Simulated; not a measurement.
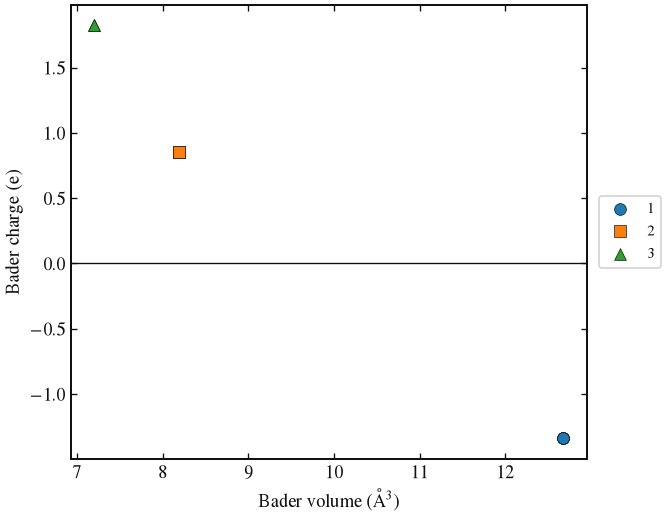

Bader charges of the atoms (positive: electrons lost), against the volumes of their basins.

System: NaFeO2, space group R-3m (No. 166), 8 atoms in the cell, a database entry, rescaled.

DFT with r2SCAN, PAW plane waves, spin-polarised, 4×7×7 k mesh, 500 eV cutoff, Gaussian smearing of 0.051 eV.

### Which number is which element?

1 is O; 2 is Na; 3 is Fe. The Bader charges are Fe +1.82 e, Na +0.85 e and O −1.34 e.

The cell is at 22 GPa in this functional.

Time and hardware: the run behind this (8 atoms in its input) took 3.4 min on one thread (processor not recorded). The program was a development build.
